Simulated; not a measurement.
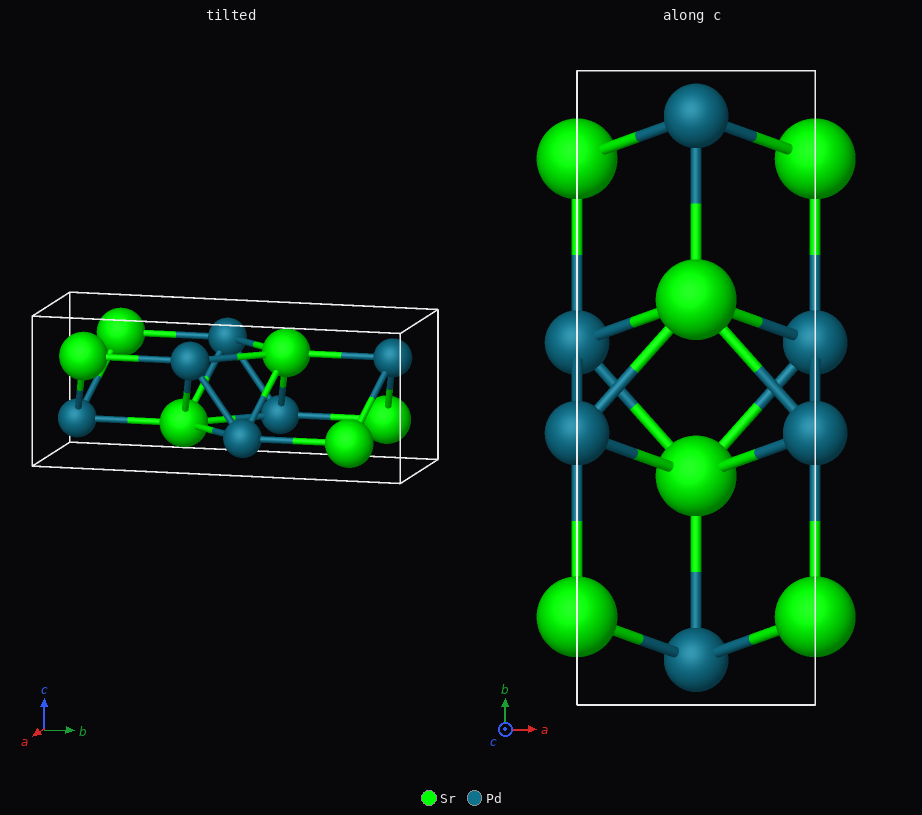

The image is a ball-and-stick drawing of a crystal, viewed slightly off an axis and along the c axis. The edges of the conventional unit cell are marked. Cell: a = 4.28 Å, b = 11.40 Å, c = 4.55 Å, α = 90.00°, β = 90.00°, γ = 90.00°.

The cell started as a structure listed in the Materials Project. Earlier steps of the study may have refined or changed the cell and positions. A calculation with the program used it as input.

Describe the crystal.

Answer. The compound is SrPd. It belongs to space group Cmcm (No. 63) and has a base-centred orthorhombic lattice. Counting shared atoms by their share gives 4 Sr, 4 Pd, or 8 atoms. Sr is surrounded by seven Pd at about 3.2 to 3.3 Å. Each Pd has seven Sr and two Pd (about 3.2 to 3.3 Å to Sr, 2.8 Å to Pd). The bonds build a three-dimensional framework.

Setup: unnamed code, DFT PBE, scalar-relativistic, plane waves, PAW; an energy cutoff of 420 eV, k-points about 0.16 Å⁻¹ apart, Gaussian smearing of 0.1 eV, no spin polarisation.

Does it come out as a metal, or with a gap?

Answer. No gap: in this calculation bands cross the Fermi level.

State the Bader charges by element.

Answer. Sr +1.23 e; Pd -1.23 e.

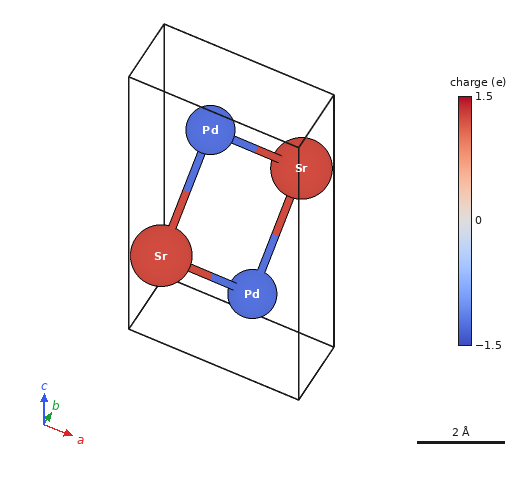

The atoms coloured by those charges. The run's cell of 4 atoms is drawn in a reduced setting, so axes and origin can differ from the first picture.

Is the structure in equilibrium?

Answer. Yes. All forces vanish to within 0.01 eV/Å. The pressure is 0.0 GPa, close to zero.

Timing: the PBE single point behind this (4 atoms in its input) took 2.5 min of wall time on one thread of AMD EPYC 7R13 (Zen 3), with a peak memory of 1.4 GiB. Command: `dft run input.yaml --threads 1 --pin off --max-ram 2560MiB --backend cpu --events-out ev --progress --plain --runs-dir out`. The host was shared, and the program was a development build.
